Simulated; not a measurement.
Geometry relaxation, with input and output: SrTiO3 (part 3 of 3)

Continued. System: SrTiO3 (slab, 20 atoms in the cell). Method: DFT PBE+D3(BJ), scalar-relativistic, plane waves, PAW, no spin polarisation; cutoff 420 eV, 5×5×1 k-mesh, Gaussian smearing of 0.05 eV. The structure derives from an entry of the Crystallography Open Database. The input holds or restrains some coordinates.

Geometry of the input (Å; fractional positions):
```
5.5293  0.0000  0.0000
0.0000  5.5293  0.0000
0.0000  0.0000  22.8647
Sr 0.0000  0.5000  0.3718
Sr 0.5000  0.0000  0.3718
O  0.5000  0.5000  0.3718
O  0.0000  0.0000  0.3718
Ti 0.5000  0.5000  0.4573
Ti 0.0000  0.0000  0.4573
O  0.2500  0.7500  0.4573
O  0.7500  0.2500  0.4573
O  0.2500  0.2500  0.4573
O  0.7500  0.7500  0.4573
Sr 0.0000  0.5000  0.5427
Sr 0.5000  0.0000  0.5427
O  0.5000  0.5000  0.5427
O  0.0000  0.0000  0.5427
Ti 0.5000  0.5000  0.6282
Ti 0.0000  0.0000  0.6282
O  0.2500  0.7500  0.6282
O  0.7500  0.2500  0.6282
O  0.2500  0.2500  0.6282
O  0.7500  0.7500  0.6282
```

Output, continued:
```
  k-point 0: bands = ["-55.9461", "-55.9437", "-55.7006", "-55.6983", "-33.4661", "-33.4299", "-32.2641", "-32.2641", "-32.2577", "-32.2299", "-32.1983", "-32.1983", "-32.1809", "-32.1631", "-31.9832", "-31.9800", "-31.9281", "-31.9281", "-31.8657", "-31.8657", "-17.0345", "-16.4020", "-16.2935", "-16.0274", "-16.0274", "-15.9583", "-15.8874", "-15.5859", "-15.3602", "-15.3168", "-15.3168", "-15.3043", "-15.3043", "-15.2919", "-15.2003", "-15.1975", "-15.0251", "-15.0251", "-14.0478", "-14.0440", "-14.0440", "-13.7833", "-13.7833", "-13.5752", "-3.9773", "-3.7656", "-3.6578", "-3.3689", "-3.3525", "-3.2133", "-3.0875", "-3.0419", "-3.0419", "-2.6738", "-2.3402", "-2.3402", "-2.0786", "-2.0734", "-2.0734", "-1.8561", "-1.8561", "-1.2223", "-1.2223", "-1.1788", "-1.1738", "-1.1117", "-0.7316", "-0.7137", "-0.7137", "-0.5618", "-0.5618", "-0.1868", "-0.0287", "-0.0287", "0.1414", "0.1414", "0.5125", "0.5846", "0.5846", "1.3022", "2.2283", "2.4681", "2.8711", "2.8711", "2.8939", "3.8600", "3.9107", "3.9107", "4.4314", "4.4314", "4.6872", "4.7858", "4.7973", "4.8653", "4.8653", "5.0367", "5.0659", "5.1992", "5.3112", "5.4330"]
  k-point 1: bands = ["-55.9459", "-55.9439", "-55.7004", "-55.6985", "-33.4627", "-33.4335", "-32.2585", "-32.2579", "-32.2537", "-32.2307", "-32.2051", "-32.2047", "-32.1788", "-32.1638", "-31.9989", "-31.9937", "-31.9221", "-31.9054", "-31.8717", "-31.8620", "-16.9691", "-16.4407", "-16.4169", "-16.1126", "-16.0133", "-15.8995", "-15.8959", "-15.6861", "-15.6436", "-15.3884", "-15.3002", "-15.2953", "-15.2469", "-15.2117", "-15.1991", "-15.0542", "-14.9165", "-14.9074", "-14.0222", "-14.0162", "-13.9610", "-13.8113", "-13.7351", "-13.5967", "-3.7944", "-3.5652", "-3.4912", "-3.3609", "-3.2741", "-3.1955", "-3.0209", "-2.9888", "-2.9073", "-2.6528", "-2.5103", "-2.3908", "-2.3674", "-2.0961", "-2.0627", "-2.0037", "-1.8653", "-1.5203", "-1.4785", "-1.2166", "-1.1528", "-1.0486", "-0.8767", "-0.7004", "-0.6236", "-0.5748", "-0.5311", "-0.3122", "-0.2701", "-0.1243", "0.0458", "0.0596", "0.1149", "0.3419", "0.4513", "1.1331", "2.3883", "2.8524", "2.9662", "3.0148", "3.3014", "3.9069", "3.9255", "4.0711", "4.2121", "4.2973", "4.5145", "4.6161", "4.7482", "4.7997", "4.8477", "5.1410", "5.1949", "5.2427", "5.3527", "5.5576"]
  k-point 2: bands = ["-55.9453", "-55.9445", "-55.6998", "-55.6991", "-33.4538", "-33.4426", "-32.2448", "-32.2445", "-32.2415", "-32.2334", "-32.2216", "-32.2212", "-32.1735", "-32.1672", "-32.0158", "-32.0113", "-31.9066", "-31.8873", "-31.8764", "-31.8616", "-16.8211", "-16.6542", "-16.3999", "-16.2805", "-15.9767", "-15.9330", "-15.8777", "-15.8259", "-15.7001", "-15.4359", "-15.2997", "-15.2750", "-15.2690", "-15.2598", "-15.1879", "-15.1246", "-14.6745", "-14.6652", "-13.9619", "-13.9190", "-13.8815", "-13.8596", "-13.6609", "-13.6344", "-3.4843", "-3.3800", "-3.3704", "-3.1435", "-3.1107", "-3.0609", "-2.8514", "-2.8175", "-2.8068", "-2.6301", "-2.5655", "-2.4535", "-2.4361", "-2.1393", "-2.1030", "-1.9817", "-1.9164", "-1.8569", "-1.7933", "-1.7220", "-1.4391", "-1.3817", "-1.3493", "-1.0015", "-0.6080", "-0.5335", "-0.4375", "-0.4297", "-0.3257", "-0.2980", "-0.1413", "-0.1145", "-0.0753", "0.0988", "0.4325", "0.7533", "2.8650", "3.3031", "3.4297", "3.5460", "3.6033", "3.8203", "3.9259", "4.0120", "4.0614", "4.0963", "4.1757", "4.3647", "4.4363", "4.6166", "4.6785", "5.0345", "5.1765", "5.5297", "5.8487", "5.8569"]
  k-point 5: bands = ["-55.9450", "-55.9448", "-55.6995", "-55.6993", "-33.4501", "-33.4466", "-32.2700", "-32.2646", "-32.2348", "-32.2329", "-32.2021", "-32.1957", "-32.1681", "-32.1657", "-32.0477", "-32.0449", "-31.8740", "-31.8703", "-31.8693", "-31.8632", "-16.9265", "-16.8949", "-16.4747", "-16.4537", "-16.1128", "-16.0599", "-15.7816", "-15.7802", "-15.5945", "-15.5074", "-15.3458", "-15.2790", "-15.2239", "-15.1902", "-15.0692", "-15.0500", "-14.4217", "-14.4153", "-13.9960", "-13.9929", "-13.6573", "-13.6542", "-13.6247", "-13.6189", "-3.8346", "-3.6879", "-3.6541", "-3.6210", "-3.3115", "-3.3028", "-3.2265", "-3.0375", "-2.5714", "-2.5649", "-2.4709", "-2.4042", "-2.3288", "-2.0926", "-2.0839", "-1.9138", "-1.7285", "-1.7071", "-1.5801", "-1.3698", "-1.1807", "-0.9760", "-0.9605", "-0.8771", "-0.7197", "-0.6577", "-0.6347", "-0.6245", "-0.5169", "-0.5078", "-0.3919", "-0.3778", "-0.3002", "-0.0941", "0.1394", "0.1949", "2.9649", "3.1023", "3.5295", "3.9501", "3.9814", "4.0188", "4.1360", "4.1439", "4.3178", "4.4545", "4.4645", "4.5737", "4.5922", "4.7417", "4.7600", "4.7806", "4.9875", "5.1061", "5.3710", "5.7176"]
--- Relaxed structure (5 steps of the walk, 4 accepted, 0 SCFs on fresh bases) ---
  F+E_penalty+E_count = -31017.55848926 eV   max|allowed force component| = 2.445e-2 eV/Å
  atoms:
    - { symbol: Sr, position: [0.0, 0.49999999999999994, 0.37175179540000003] }
    - { symbol: Sr, position: [0.49999999999999994, 0.0, 0.37175179540000003] }
    - { symbol: O, position: [0.49999999999999994, 0.49999999999999994, 0.37175179540000003] }
    - { symbol: O, position: [0.0, 0.0, 0.37175179540000003] }
    - { symbol: Ti, position: [0.49999999999999994, 0.49999999999999994, 0.4572505985] }
    - { symbol: Ti, position: [0.0, 0.0, 0.4572505985] }
    - { symbol: O, position: [0.24999999999999997, 0.75, 0.4572505985] }
    - { symbol: O, position: [0.75, 0.24999999999999997, 0.4572505985] }
    - { symbol: O, position: [0.24999999999999997, 0.24999999999999997, 0.4572505985] }
    - { symbol: O, position: [0.75, 0.75, 0.4572505985] }
    - { symbol: Sr, position: [6.188725883769851e-18, 0.49999999999999994, 0.5504523677824659] }
    - { symbol: Sr, position: [0.49999999999999994, -2.1116471850778436e-34, 0.5504523677824659] }
    - { symbol: O, position: [0.49999999999999994, 0.49999999999999994, 0.5447129548729188] }
    - { symbol: O, position: [1.5775602719185239e-18, 9.360910201891472e-35, 0.5447129548729188] }
    - { symbol: Ti, position: [0.49999999999999994, 0.49999999999999994, 0.6253032870119912] }
    - { symbol: Ti, position: [-2.366009019663598e-18, -5.442389652262483e-35, 0.6253032870119912] }
    - { symbol: O, position: [0.24999999999999997, 0.75, 0.6292477747792055] }
    - { symbol: O, position: [0.75, 0.24999999999999997, 0.6292477747792055] }
    - { symbol: O, position: [0.24999999999999997, 0.24999999999999997, 0.6292477747792055] }
    - { symbol: O, position: [0.75, 0.75, 0.6292477747792055] }
```

Trajectory as extended XYZ (Å, eV, eV/Å), 5 frames, from step=1 to step=5:
```
20
Lattice="5.5293 0.0000 0.0000 0.0000 5.5293 0.0000 0.0000 0.0000 22.8647" Properties=species:S:1:pos:R:3:forces:R:3 step=1 energy=-31017.21573
Sr    0.0000    2.7647    8.5000    0.0000   0.0000   1.4759
Sr    2.7647    0.0000    8.5000    0.0000   0.0000   1.4759
O     2.7647    2.7647    8.5000    0.0000   0.0000  -0.9124
O     0.0000    0.0000    8.5000    0.0000   0.0000  -0.9124
Ti    2.7647    2.7647   10.4549    0.0000   0.0000  -0.7315
Ti    0.0000    0.0000   10.4549    0.0000   0.0000  -0.7315
O     1.3823    4.1470   10.4549    0.0000   0.0000  -0.1094
O     4.1470    1.3823   10.4549    0.0000   0.0000  -0.1094
O     1.3823    1.3823   10.4549    0.0000   0.0000  -0.1094
O     4.1470    4.1470   10.4549    0.0000   0.0000  -0.1094
Sr    0.0000    2.7647   12.4098    0.0000   0.0000   0.7831
Sr    2.7647    0.0000   12.4098    0.0000   0.0000   0.7831
O     2.7647    2.7647   12.4098    0.0000   0.0000   0.9191
O     0.0000    0.0000   12.4098    0.0000   0.0000   0.9191
Ti    2.7647    2.7647   14.3647    0.0000   0.0000  -1.9824
Ti    0.0000    0.0000   14.3647    0.0000   0.0000  -1.9824
O     1.3823    4.1470   14.3647    0.0000   0.0000   0.3338
O     4.1470    1.3823   14.3647    0.0000   0.0000   0.3338
O     1.3823    1.3823   14.3647    0.0000   0.0000   0.3338
O     4.1470    4.1470   14.3647    0.0000   0.0000   0.3338
20
Lattice="5.5293 0.0000 0.0000 0.0000 5.5293 0.0000 0.0000 0.0000 22.8647" Properties=species:S:1:pos:R:3:forces:R:3 step=2 energy=-31017.42312
Sr    0.0000    2.7647    8.5000    0.0000   0.0000   1.6259
Sr    2.7647    0.0000    8.5000    0.0000   0.0000   1.6259
O     2.7647    2.7647    8.5000    0.0000   0.0000  -0.8504
O     0.0000    0.0000    8.5000    0.0000   0.0000  -0.8504
Ti    2.7647    2.7647   10.4549    0.0000   0.0000  -1.4563
Ti    0.0000    0.0000   10.4549    0.0000   0.0000  -1.4563
O     1.3823    4.1470   10.4549    0.0000   0.0000   0.0725
O     4.1470    1.3823   10.4549    0.0000   0.0000   0.0725
O     1.3823    1.3823   10.4549    0.0000   0.0000   0.0725
O     4.1470    4.1470   10.4549    0.0000   0.0000   0.0725
Sr    0.0000    2.7647   12.6057    0.0000   0.0000  -0.5830
Sr    2.7647    0.0000   12.6057    0.0000   0.0000  -0.5830
O     2.7647    2.7647   12.4048    0.0000   0.0000   1.9949
O     0.0000    0.0000   12.4048    0.0000   0.0000   1.9949
Ti    2.7647    2.7647   14.3141    0.0000   0.0000  -1.2158
Ti    0.0000    0.0000   14.3141    0.0000   0.0000  -1.2158
O     1.3823    4.1470   14.3862    0.0000   0.0000   0.1699
O     4.1470    1.3823   14.3862    0.0000   0.0000   0.1699
O     1.3823    1.3823   14.3862    0.0000   0.0000   0.1699
O     4.1470    4.1470   14.3862    0.0000   0.0000   0.1699
20
Lattice="5.5293 0.0000 0.0000 0.0000 5.5293 0.0000 0.0000 0.0000 22.8647" Properties=species:S:1:pos:R:3:forces:R:3 step=3 energy=-31016.98603 accepted=F
Sr    0.0000    2.7647    8.5000    0.0000   0.0000   1.6807
Sr    2.7647    0.0000    8.5000    0.0000   0.0000   1.6807
O     2.7647    2.7647    8.5000    0.0000   0.0000  -0.6937
O     0.0000    0.0000    8.5000    0.0000   0.0000  -0.6937
Ti    2.7647    2.7647   10.4549    0.0000   0.0000  -0.7058
Ti    0.0000    0.0000   10.4549    0.0000   0.0000  -0.7058
O     1.3823    4.1470   10.4549    0.0000   0.0000   0.1071
O     4.1470    1.3823   10.4549    0.0000   0.0000   0.1071
O     1.3823    1.3823   10.4549    0.0000   0.0000   0.1071
O     4.1470    4.1470   10.4549    0.0000   0.0000   0.1071
Sr    0.0000    2.7647   12.6201    0.0000   0.0000   0.3658
Sr    2.7647    0.0000   12.6201    0.0000   0.0000   0.3658
O     2.7647    2.7647   12.5344    0.0000   0.0000  -4.7421
O     0.0000    0.0000   12.5344    0.0000   0.0000  -4.7421
Ti    2.7647    2.7647   14.2290    0.0000   0.0000   4.0207
Ti    0.0000    0.0000   14.2290    0.0000   0.0000   4.0207
O     1.3823    4.1470   14.3469    0.0000   0.0000  -0.0687
O     4.1470    1.3823   14.3469    0.0000   0.0000  -0.0687
O     1.3823    1.3823   14.3469    0.0000   0.0000  -0.0687
O     4.1470    4.1470   14.3469    0.0000   0.0000  -0.0687
20
Lattice="5.5293 0.0000 0.0000 0.0000 5.5293 0.0000 0.0000 0.0000 22.8647" Properties=species:S:1:pos:R:3:forces:R:3 step=4 energy=-31017.55732
Sr    0.0000    2.7647    8.5000    0.0000   0.0000   1.6343
Sr    2.7647    0.0000    8.5000    0.0000   0.0000   1.6343
O     2.7647    2.7647    8.5000    0.0000   0.0000  -0.8046
O     0.0000    0.0000    8.5000    0.0000   0.0000  -0.8046
Ti    2.7647    2.7647   10.4549    0.0000   0.0000  -0.9806
Ti    0.0000    0.0000   10.4549    0.0000   0.0000  -0.9806
O     1.3823    4.1470   10.4549    0.0000   0.0000   0.0611
O     4.1470    1.3823   10.4549    0.0000   0.0000   0.0611
O     1.3823    1.3823   10.4549    0.0000   0.0000   0.0611
O     4.1470    4.1470   10.4549    0.0000   0.0000   0.0611
Sr    0.0000    2.7647   12.5854    0.0000   0.0000  -0.0451
Sr    2.7647    0.0000   12.5854    0.0000   0.0000  -0.0451
O     2.7647    2.7647   12.4524    0.0000   0.0000   0.0491
O     0.0000    0.0000   12.4524    0.0000   0.0000   0.0491
Ti    2.7647    2.7647   14.2964    0.0000   0.0000  -0.1121
Ti    0.0000    0.0000   14.2964    0.0000   0.0000  -0.1121
O     1.3823    4.1470   14.3809    0.0000   0.0000   0.0684
O     4.1470    1.3823   14.3809    0.0000   0.0000   0.0684
O     1.3823    1.3823   14.3809    0.0000   0.0000   0.0684
O     4.1470    4.1470   14.3809    0.0000   0.0000   0.0684
20
Lattice="5.5293 0.0000 0.0000 0.0000 5.5293 0.0000 0.0000 0.0000 22.8647" Properties=species:S:1:pos:R:3:forces:R:3 step=5 energy=-31017.55849
Sr    0.0000    2.7647    8.5000    0.0000   0.0000   1.6352
Sr    2.7647    0.0000    8.5000    0.0000   0.0000   1.6352
O     2.7647    2.7647    8.5000    0.0000   0.0000  -0.8026
O     0.0000    0.0000    8.5000    0.0000   0.0000  -0.8026
Ti    2.7647    2.7647   10.4549    0.0000   0.0000  -0.9617
Ti    0.0000    0.0000   10.4549    0.0000   0.0000  -0.9617
O     1.3823    4.1470   10.4549    0.0000   0.0000   0.0619
O     4.1470    1.3823   10.4549    0.0000   0.0000   0.0619
O     1.3823    1.3823   10.4549    0.0000   0.0000   0.0619
O     4.1470    4.1470   10.4549    0.0000   0.0000   0.0619
Sr    0.0000    2.7647   12.5859    0.0000   0.0000  -0.0127
Sr    2.7647    0.0000   12.5859    0.0000   0.0000  -0.0127
O     2.7647    2.7647   12.4547    0.0000   0.0000  -0.0109
O     0.0000    0.0000   12.4547    0.0000   0.0000  -0.0109
Ti    2.7647    2.7647   14.2974    0.0000   0.0000  -0.0200
Ti    0.0000    0.0000   14.2974    0.0000   0.0000  -0.0200
O     1.3823    4.1470   14.3876    0.0000   0.0000   0.0244
O     4.1470    1.3823   14.3876    0.0000   0.0000   0.0244
O     1.3823    1.3823   14.3876    0.0000   0.0000   0.0244
O     4.1470    4.1470   14.3876    0.0000   0.0000   0.0244
```

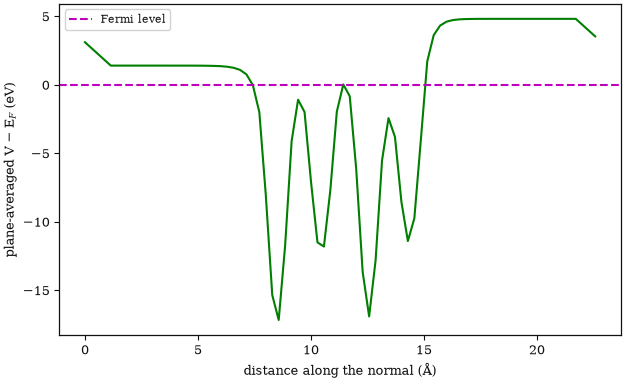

Fig. 1: Plane average of the electrostatic potential energy of an electron across the cell, from the Fermi level. The vacuum level lies 4.83 eV above the Fermi level on the upper side and 1.41 eV on the lower.

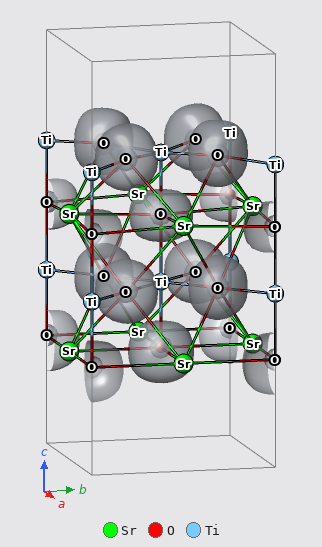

Fig. 2: Isosurface of the electron localisation function at 0.65 (grey), seen slightly off an axis. Core shells and regions of very low density are left out. Sticks mark near contacts. Values along some short contacts: Ti–O (1.84 Å): the ELF is about 0.30 at the midpoint. Sr–O (2.66 Å): the ELF is about 0.10 at the midpoint, which marks ionic bonding with no shared pair. The plotted fields are those of the smooth pseudo-waves, so they aren't physical inside the PAW spheres.

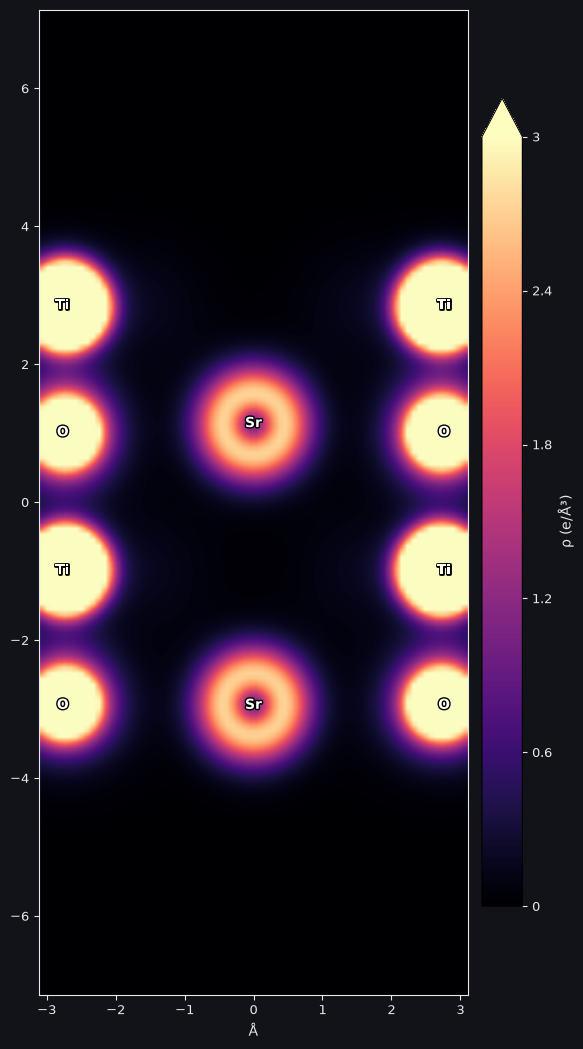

Fig. 3: Valence pseudo-density on the (100) plane of the calculation cell, a cut from vacuum to vacuum. Ti–O (1.84 Å): ρ is about 0.96 e/Å³ halfway. Ti–O (1.95 Å): ρ at the midpoint is about 0.73 e/Å³. Ti–O (2.00 Å): ρ at the midpoint is about 0.61 e/Å³. Sr–O (2.76 Å): ρ is about 0.15 e/Å³ halfway. The density dies away to nearly zero in the vacuum.

A run of the PBE+D3(BJ) relaxation behind this (20 atoms in its input) needed 64 s (wall time) on 4 threads of Intel Xeon Platinum 8375C (Ice Lake), with a peak memory of 1.8 GiB. Command: `dft run input.yaml --threads 4 --pin off --max-ram 10240MiB --backend cpu --events-out ev --progress --plain --runs-dir out`. The host was shared, so the time is rough. The program was a development build.
